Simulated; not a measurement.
## TaSe2: geometry relaxation

TaSe2 (P6₃/mmc, 6 atoms in the cell), computed with DFT PBE+D3(BJ), scalar-relativistic, plane waves, PAW, no spin polarisation.

The structure derives from a Materials Project entry. Figures and captions count atoms from 1; the log counts them from 0 in places.

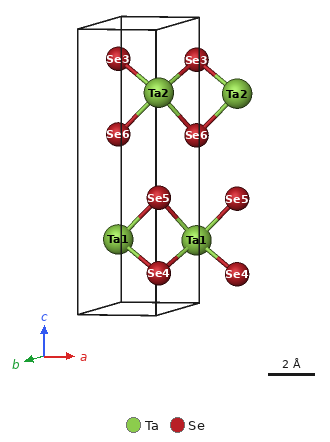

*The starting structure (ball-and-stick view of the cell of the calculation, repeated 2 × 1 × 1, seen at an oblique angle; atoms are numbered from 1 in the order of the input).*

Near neighbours in the crystal (not all of them lie inside the picture): Ta has 6 Se at 2.59 Å; Se has 3 Ta at 2.59 Å.

Key numbers:

```tsv
quantity	value
outcome	converged
space group (tolerance 0.01 Å)	P6₃/mmc (194)
electrons treated	90
free energy	−41748.3197 eV
Fermi energy	11.508 eV
gap on the k-point mesh	none (metallic)
pressure	0.00 GPa
final volume	128.88 Å³
largest force (length of the vector) at the end	0.003 eV/Å
final cell	a = 3.423 Å, b = 3.423 Å, c = 12.699 Å, α = 90.00°, β = 90.00°, γ = 120.00°
hardware	8 threads of Intel Xeon @ 2.90GHz (Ice Lake), 64 GiB of memory available, shared host
wall time	5.2 s (CPU time 38 s)
peak memory	0.91 GiB
```

Remarks:

Spin–orbit coupling is left out, which matters for Ta.

Input file:
```yaml
crystal:
  lattice:
    - [3.4232751976, 0.0, 0.0]
    - [-1.7116375988, 2.9646432853, 0.0]
    - [0.0, 0.0, 12.6990739486]
  atoms:
    - { symbol: Ta, position: [0.3333333333, 0.6666666667, 0.25] }
    - { symbol: Ta, position: [0.6666666667, 0.3333333333, 0.75] }
    - { symbol: Se, position: [0.3333333333, 0.6666666667, 0.8823535848] }
    - { symbol: Se, position: [0.6666666667, 0.3333333333, 0.1176464152] }
    - { symbol: Se, position: [0.6666666667, 0.3333333333, 0.3823535848] }
    - { symbol: Se, position: [0.3333333333, 0.6666666667, 0.6176464152] }
basis:
  ecutwfc: 420
kpoints:
  mp_grid: { grid: [12, 12, 4] }
hamiltonian:
  xc: pbe
  dispersion: d3bj
scf:
  occupations: { method: gaussian, width: 0.1 }
output:
  forces: true
  stress: true
  eigenvalues: true
  write_density: true
  write_potential: true
  elf: true
  volumetric_format: npy
relax:
  adjacent_minimum: "off"
  f_tol: 0.005
  max_steps: 80
  cell: { stress_tol: 0.05 }
```

Run as:
```bash
dft run input.yaml --threads 8 --pin off --max-ram 22528MiB --backend cpu --events-out ev --progress --plain --runs-dir out
```

The program's output:
```
Engine: dft, x86_64-unknown-linux-gnu
Pseudopotentials: kind: paw
Pseudopotential: Ta, paw, valence charge 13, recommended cutoff 420 eV (normal), Ta.paw
Pseudopotential: Se, paw, valence charge 16, recommended cutoff 420 eV (normal), Se.paw
Functional definition: PBE
  parameter kappa = 0.804
  parameter beta = 0.06672455060314922
  exchange = pbe_x(kappa = kappa, mu = beta*pi^2/3)
  correlation = pbe_c(beta = beta)
Crystal: 6 atoms, lattice volume = 128.880 Å³
Basis set: ecut = 420 eV, 2515 PW (Γ), exchange–correlation on 48×48×180 points (8 copies of the dense FFT grid, shifted against one another)
Bands: 54, of which v1, the nominal top of the filled ones, is band 45 counted from 1 (44 counted from 0)
Symmetry: 24 space group operations
Space group: P63/mmc (ITA 194), of the structure as read, at distance tolerance 5.1e-5 Å
k-points: 57 of 576
Non-local potential: Ta, projectors of the file, l = 0: 3, l = 1: 2, l = 2: 2, l = 3: 1
Non-local potential: Se, projectors of the file, l = 0: 2, l = 1: 2, l = 2: 3, l = 3: 1
PAW form: soft (Blöchl's): semilocal exchange-correlation on the pseudo side does not see the compensation charge
PAW one-centre angular grid: Ta, 590 points (default); XC on 64 Gauss nodes
PAW one-centre angular grid: Se, 590 points (default); XC on 64 Gauss nodes
Initial density: superposition of atomic densities (neutral atoms: chi_scale 0, normalization atom), corrected by the library's trained network
Initial wavefunctions: pseudopotential atomic-orbital guess
Functional: x = pbe(κ = 0.804, μ = 0.2195149727645171), c = pbe(β = 0.06672455060314922)
SCF iter   1: F=—  HF=-41748.314764 eV  |F-HF|=—  |Δ(HF+E_count)|=         —  Δρ=4.47e-3  dr2=5.21e-2  ethr=1.77e-3  ⟨swp⟩=5.4  Hψ=11361  notcnv=0  defer=28
preconditioner: auto → LDOS  [metal: Δε(μ)=0.004 eV  Ē_g=8.434 eV  σ=0.100 eV  W_gap=0.02  n_scr=40 (ndim 8)  ℏωp=19.1 eV  f_vac=0.037  D(μ)=5.51/eV (n_scr^D=52)  β→1.0]
SCF iter   2: F=—  HF=-41748.319929 eV  |F-HF|=—  |Δ(HF+E_count)|=   5.16e-3  Δρ=1.55e-3  dr2=2.60e-3  ethr=5.79e-5  ⟨swp⟩=2.0  Hψ=4330  notcnv=0  defer=118
SCF iter   3: F=—  HF=-41748.319969 eV  |F-HF|=—  |Δ(HF+E_count)|=   4.05e-5  Δρ=6.96e-4  dr2=2.10e-3  ethr=2.89e-6  ⟨swp⟩=2.0  Hψ=5398  notcnv=0  defer=118
SCF iter   4: F=—  HF=-41748.319679 eV  |F-HF|=—  |Δ(HF+E_count)|=   2.90e-4  Δρ=1.85e-4  dr2=5.29e-5  ethr=2.33e-6  ⟨swp⟩=2.0  Hψ=3666  notcnv=0  defer=118
SCF iter   5: F=—  HF=-41748.319684 eV  |F-HF|=—  |Δ(HF+E_count)|=   5.24e-6  Δρ=5.38e-5  dr2=3.60e-6  ethr=5.88e-8  ⟨swp⟩=2.0  Hψ=5348  notcnv=0  defer=118
SCF iter   6: F=—  HF=-41748.319684 eV  |F-HF|=—  |Δ(HF+E_count)|=   6.70e-9  Δρ=1.81e-5  dr2=3.35e-7  ethr=4.00e-9  ⟨swp⟩=2.0  Hψ=5394  notcnv=0  defer=118
SCF iter   7: F=-41748.319684 eV  HF=-41748.319684 eV  |F-HF|=1.74e-8  |Δ(HF+E_count)|=   1.35e-7  Δρ=7.48e-6  dr2=5.19e-8  ethr=1.11e-10  ⟨swp⟩=13.5  Hψ=23086  notcnv=0
SCF 1 converged in 7 iterations: F = -41748.319684 eV  dr2 = 5.19e-8
  Residual-converged pass: ⟨swp⟩=1.0  Hψ=3306  notcnv=0  max |occ|·‖R‖ = 6.9e-9 eV (tolerance 1.0e-8 eV)  dr2=5.19e-8  dr2_onsite=3.29e-9  max |Δocc| = 2.4e-11
  greatest PAW one-centre occupation: 1.000 electrons in one spin orbital (limit 2), on the Se atom at site 5 (counted from 0), in its partial waves of l = 2
relax step   1: F+E_penalty+E_count = -41748.31968422 eV  Δ(F+E_penalty+E_count) = +0.000e0 eV  max|allowed force component| = 2.987e-3 eV/Å  Δτ_max = 0.0000 Å  P = +0.004 GPa  Ω = 128.880 Å³  (7 SCF iters, dr2 threshold 1.00e-7 eV, accepted)
Initial density: handed on by an earlier stage of this run
Initial wavefunctions: pseudopotential atomic-orbital guess (no wavefunctions were taken with the density)
iter 1 solved again at ethr=1.51e-8 eV; its pass at ethr=3.10e-3 eV (dr2=1.36e-5 eV) is discarded
SCF iter   1: F=—  HF=-41748.319681 eV  |F-HF|=—  |Δ(HF+E_count)|=         —  Δρ=7.43e-6  dr2=4.83e-8  ethr=1.51e-8  ⟨swp⟩=3.7  Hψ=20374  notcnv=0
preconditioner: auto → LDOS  [metal: Δε(μ)=0.009 eV  Ē_g=8.397 eV  σ=0.100 eV  W_gap=0.05  n_scr=40 (ndim 8)  ℏωp=19.1 eV  f_vac=0.035  D(μ)=5.54/eV (n_scr^D=52)  β→1.0]
SCF iter   2: F=—  HF=-41748.319684 eV  |F-HF|=—  |Δ(HF+E_count)|=   2.92e-6  Δρ=3.32e-6  dr2=1.68e-8  ethr=5.36e-11  ⟨swp⟩=2.1  Hψ=5503  notcnv=0
SCF iter   3: F=—  HF=-41748.319684 eV  |F-HF|=—  |Δ(HF+E_count)|=   2.67e-9  Δρ=1.65e-6  dr2=3.02e-9  ethr=1.86e-11  ⟨swp⟩=2.0  Hψ=5533  notcnv=0
SCF iter   4: F=—  HF=-41748.319684 eV  |F-HF|=—  |Δ(HF+E_count)|=  6.55e-10  Δρ=7.56e-7  dr2=5.08e-10  ethr=3.36e-12  ⟨swp⟩=3.0  Hψ=5444  notcnv=0
SCF iter   5: F=-41748.319684 eV  HF=-41748.319684 eV  |F-HF|=2.18e-11  |Δ(HF+E_count)|=  2.47e-10  Δρ=1.69e-7  dr2=2.92e-11  ethr=1.00e-12  ⟨swp⟩=5.2  Hψ=15226  notcnv=0
SCF 2 converged in 5 iterations: F = -41748.319684 eV  dr2 = 2.92e-11
relax step   2: F+E_penalty+E_count = -41748.31968423 eV  Δ(F+E_penalty+E_count) = -1.409e-8 eV  max|allowed force component| = 2.933e-3 eV/Å  Δτ_max = 0.0000 Å  P = +0.004 GPa  Ω = 128.880 Å³  stress off target by 1.40e-2 GPa  SCF on the basis re-selected at this cell (its energy is not comparable with the rows above)  (5 SCF iters)
```

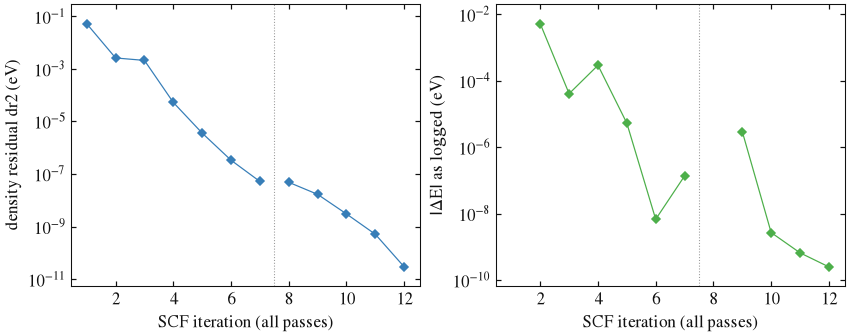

*Convergence of the self-consistent field: density residual dr2 and size of the energy change against the SCF iteration. The dotted lines part the SCF passes of the relaxation: geometry steps, rejected trials and re-solves on a re-selected basis.*

The passes take 7 and 5 iterations.

```
basis re-selected at this cell: Δ(F+E_penalty+E_count) = -1.409e-8 eV, ΔP = +0.000 GPa vs the last step (what re-selecting the basis moved, of the pressure what is left beyond the Pulay correction that the steps carried, after the strain that the cell walked since its last selection, with what the two solves' SCF thresholds leave and, on support functions, any second-order correction that the steps lacked; it is no measure of the basis error at this ecutwfc). This SCF's stress stands 1.40e-2 GPa from its target on what of the cell is left free (relax.cell.stress_tol is 5.00e-2 GPa) and its largest allowed force component is 2.93e-3 eV/Å (relax.f_tol is 5.00e-3 eV/Å): within both
SCF converged after 5 iterations
Free energy (F): -41748.319684 eV
Harris-Foulkes:  -41748.319684 eV  (|F-HF|=2.18e-11)
Internal energy: -41748.291979 eV  (E = F + TS)
E sigma→0 (E₀):  -41748.305832 eV
Entropy (-TS):   -0.027705 eV (-4.618 meV/atom)
Fermi energy:    11.507957 eV
--- Per-component energies (eV) ---
  E_band       = -1710.744709
  E_kinetic    = 1209.638243
  E_local      = -10941.972321  (includes V_loc(G=0)·N_el)
  E_nonlocal   = -2354.512742
  E_hartree    = 5265.023454
  E_xc         = -856.264705
  E_vxc        = -804.207057  (∫ρ·V_xc dr)
  E_paw        = -24438.085001  (= ΣΔE_a)
  E_vpaw       = 650.264356  (= ΣTr[D̂ρ^β])
  E_aug_tail   = -0.001971  (compensation charges beyond the density's cutoff)
  E_ewald      = -9629.404242
  E_disp       = -2.712694  (pairwise vdW)
  E_smearing   = -0.027705  (= −TS)
  E_closure    = -0.000000  (closes the sum)
  Σ components = -41748.319684   (vs F -41748.319684, Δ=0.00e0)
--- Forces (eV/Å), atoms counted from 1 ---
  atom   1  Ta     0.00000000    -0.00000000     0.00000000
  atom   2  Ta     0.00000000     0.00000000     0.00000000
  atom   3  Se     0.00000000     0.00000000     0.00293298
  atom   4  Se     0.00000000    -0.00000000    -0.00293298
  atom   5  Se     0.00000000    -0.00000000     0.00293298
  atom   6  Se     0.00000000     0.00000000    -0.00293298
  max |Σ_I F_I| component: 1.16e-17 eV/Å
--- Stress (GPa, compression-positive) ---
       -0.001102       0.000000       0.000000
        0.000000      -0.001102       0.000000
        0.000000       0.000000       0.013966
  P = ⅓ Tr σ = 0.0039 GPa (0.039 kbar)
--- Band table (eV; the first three rows and the last of 57) ---
  k-point 0: bands = ["-56.4919", "-56.4919", "-35.6675", "-35.6675", "-35.6674", "-35.6674", "-35.6671", "-35.6671", "-35.6670", "-35.6670", "-35.6519", "-35.6519", "-35.6514", "-35.6514", "-35.6511", "-35.6511", "-35.6506", "-35.6506", "-35.6448", "-35.6445", "-35.6428", "-35.6425", "-23.0018", "-23.0017", "-22.9211", "-22.9211", "-22.9211", "-22.9211", "-2.8106", "-2.4770", "-1.7267", "-1.1920", "5.2754", "6.6079", "8.6737", "9.6042", "9.6042", "9.6446", "9.6446", "10.6377", "10.6377", "10.7524", "10.7524", "11.4461", "11.7919", "12.7520", "14.7000", "14.7000", "14.7641", "14.7641", "14.7876", "14.7876", "14.9976", "14.9976"]
  k-point 1: bands = ["-56.4919", "-56.4919", "-35.6675", "-35.6675", "-35.6674", "-35.6674", "-35.6671", "-35.6671", "-35.6671", "-35.6671", "-35.6518", "-35.6518", "-35.6515", "-35.6515", "-35.6510", "-35.6510", "-35.6506", "-35.6506", "-35.6447", "-35.6445", "-35.6427", "-35.6425", "-23.0018", "-23.0017", "-22.9211", "-22.9211", "-22.9211", "-22.9211", "-2.7752", "-2.5481", "-1.6279", "-1.2588", "5.4180", "6.3152", "9.0722", "9.6097", "9.6097", "9.6382", "9.6382", "10.6547", "10.6547", "10.7357", "10.7357", "10.7892", "12.2311", "12.7114", "14.7092", "14.7092", "14.7546", "14.7546", "14.8180", "14.8180", "14.9665", "14.9665"]
  k-point 2: bands = ["-56.4919", "-56.4919", "-35.6675", "-35.6675", "-35.6675", "-35.6675", "-35.6671", "-35.6671", "-35.6671", "-35.6671", "-35.6517", "-35.6517", "-35.6517", "-35.6517", "-35.6508", "-35.6508", "-35.6508", "-35.6508", "-35.6446", "-35.6446", "-35.6426", "-35.6426", "-23.0017", "-23.0017", "-22.9211", "-22.9211", "-22.9211", "-22.9211", "-2.6769", "-2.6769", "-1.4299", "-1.4299", "5.8071", "5.8071", "9.6235", "9.6235", "9.6235", "9.6235", "9.8950", "9.8950", "10.6953", "10.6953", "10.6953", "10.6953", "12.5614", "12.5614", "14.7317", "14.7317", "14.7317", "14.7317", "14.8918", "14.8918", "14.8918", "14.8918"]
  k-point 56: bands = ["-56.4816", "-56.4816", "-35.6665", "-35.6665", "-35.6658", "-35.6658", "-35.6655", "-35.6655", "-35.6655", "-35.6655", "-35.6526", "-35.6526", "-35.6517", "-35.6517", "-35.6515", "-35.6515", "-35.6514", "-35.6514", "-35.6432", "-35.6432", "-35.6411", "-35.6411", "-23.0908", "-23.0908", "-23.0624", "-23.0624", "-22.9479", "-22.9479", "-0.7642", "-0.7642", "-0.6133", "-0.6133", "6.7801", "6.7801", "6.8029", "6.8029", "7.6794", "7.6794", "7.8140", "7.8140", "8.9819", "8.9819", "9.6635", "9.6635", "12.1608", "12.1608", "13.7868", "13.7868", "15.0741", "15.0741", "15.7080", "15.7080", "16.6426", "16.6426"]
--- Relaxed structure (1 steps of the walk, 1 accepted, 1 SCFs on fresh bases) ---
  F+E_penalty+E_count = -41748.31968423 eV   max|allowed force component| = 2.933e-3 eV/Å   (the final SCF, on the basis selected at the relaxed cell)
  cell:  # Å, volume = 128.8802 Å³
    - [3.4232751976191715, 0.0, 0.0]
    - [-1.7116375988095858, 2.964643285283397, 0.0]
    - [0.0, 0.0, 12.6990739486]
  atoms:
    - { symbol: Ta, position: [0.3333333333333333, 0.6666666666666666, 0.25] }
    - { symbol: Ta, position: [0.6666666666666666, 0.3333333333333333, 0.75] }
    - { symbol: Se, position: [0.3333333333333333, 0.6666666666666666, 0.8823535848000001] }
    - { symbol: Se, position: [0.6666666666666666, 0.3333333333333333, 0.1176464152] }
    - { symbol: Se, position: [0.6666666666666666, 0.3333333333333333, 0.38235358480000003] }
    - { symbol: Se, position: [0.3333333333333333, 0.6666666666666666, 0.6176464152] }
```

Trajectory as extended XYZ (Å, eV, eV/Å), 2 frames, from step=1 to step=2:
```
6
Lattice="3.4233 0.0000 0.0000 -1.7116 2.9646 0.0000 0.0000 0.0000 12.6991" Properties=species:S:1:pos:R:3:forces:R:3 step=1 energy=-41748.31968 pressure_GPa=0.00
Ta    0.0000    1.9764    3.1748    0.0000   0.0000   0.0000
Ta    1.7116    0.9882    9.5243    0.0000   0.0000   0.0000
Se    0.0000    1.9764   11.2051    0.0000   0.0000   0.0030
Se    1.7116    0.9882    1.4940    0.0000   0.0000  -0.0030
Se    1.7116    0.9882    4.8555    0.0000   0.0000   0.0030
Se    0.0000    1.9764    7.8435    0.0000   0.0000  -0.0030
6
Lattice="3.4233 0.0000 0.0000 -1.7116 2.9646 0.0000 0.0000 0.0000 12.6991" Properties=species:S:1:pos:R:3:forces:R:3 step=2 energy=-41748.31968 pressure_GPa=0.00
Ta    0.0000    1.9764    3.1748    0.0000   0.0000   0.0000
Ta    1.7116    0.9882    9.5243    0.0000   0.0000   0.0000
Se    0.0000    1.9764   11.2051    0.0000   0.0000   0.0029
Se    1.7116    0.9882    1.4940    0.0000   0.0000  -0.0029
Se    1.7116    0.9882    4.8555    0.0000   0.0000   0.0029
Se    0.0000    1.9764    7.8435    0.0000   0.0000  -0.0029
```

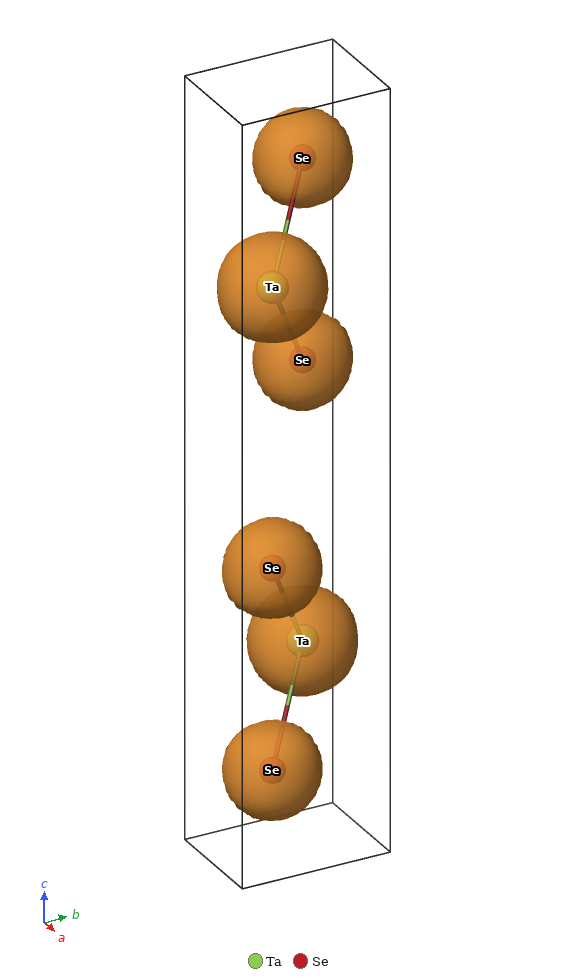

*Isosurface of the valence pseudo-density at 1 e/Å³ (orange), seen slightly off an axis. Sticks mark near contacts. The outline is the cell set on symmetry axes.*

At this value the density breaks into separate islands; it holds about 70 % of the electrons treated as valence (semicore included). It is pinched off along the Ta–Se (2.59 Å) contacts. On the grid the lowest density along these lines, outside the cores, is 0.48 e/Å³ (Ta–Se, 2.59 Å). In a PAW calculation such maps are meaningful between the atoms, not at the nuclei.

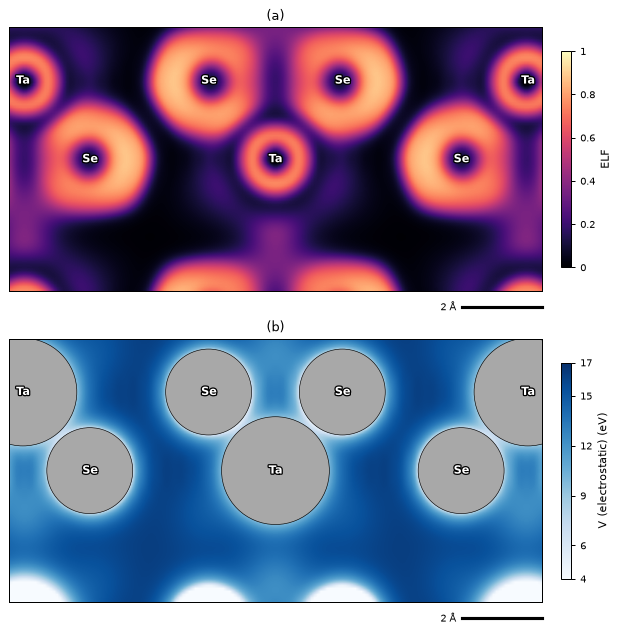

*(a) electron localisation function; (b) electrostatic potential energy of an electron on the (110) plane of the conventional cell. Grey discs, where drawn, cover atomic cores.*

The section cuts through Ta and Se sites. Ta–Se (2.59 Å): the ELF is about 0.50 at the midpoint. The strong features right at Ta lie inside the PAW spheres (semicore, d or f shells) and say nothing about bonding. Outside the cores the potential energy rises away from the atoms and is highest about 2.4 Å from the nearest atoms; outside the discs it spans about 11 eV, and its zero is arbitrary.
